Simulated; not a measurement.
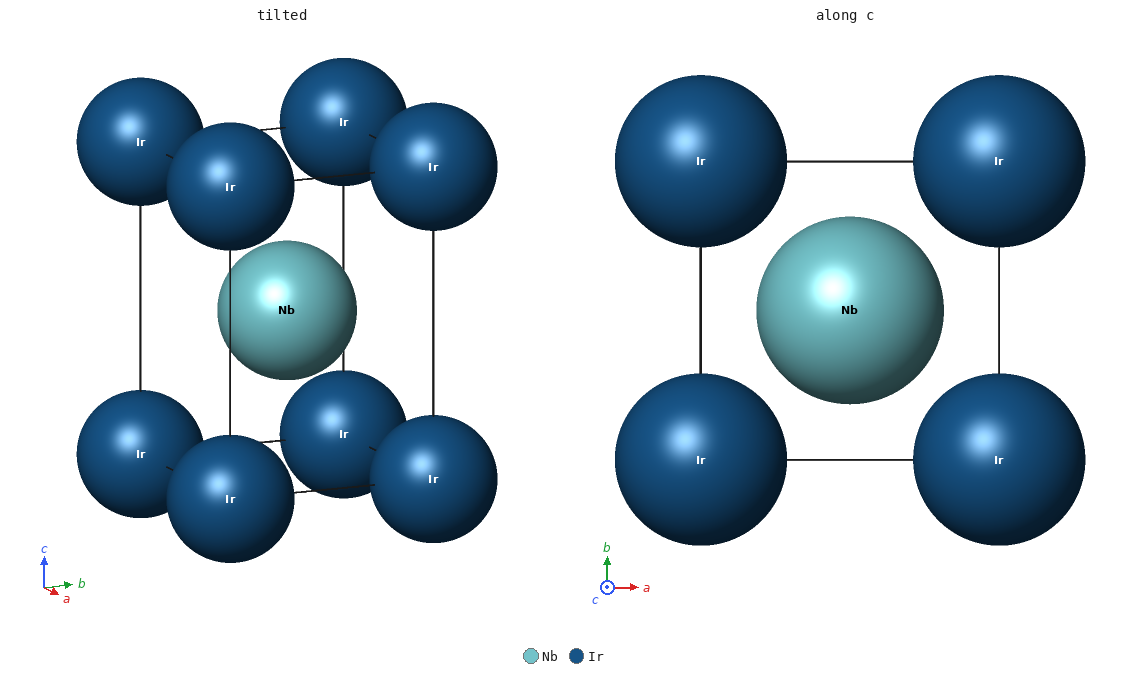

The image is a spheres-only drawing of a crystal, viewed slightly off an axis and along the c axis. The conventional unit cell is drawn as a box.

Q: Count the atoms and give the formula.

A: NbIr. The cell holds 1 Nb, 1 Ir, counting shared atoms by their share.

Q: Give the space group.

A: P4/mmm (No. 123), with Nb on 1d and Ir on 1a.

Q: What is the name of this structure type?

A: CuAu (L1₀) type.

Its origin is a structure as deposited in the Crystallography Open Database. The cell was then strained or its atoms displaced on purpose. An electronic-structure calculation with the program was run on it.

At this level of theory the cell isn't at rest (compressed, at 48 GPa), so its distances can differ from those at equilibrium, the more so the softer the solid.

The r2SCAN single point behind this (2 atoms in its input) took 10 s on one thread (processor not recorded). Command: `dft run input.yaml --threads 1 --pin off --max-ram 1228MiB --backend cpu --events-out ev --progress --plain --runs-dir out`. The program was a development build.
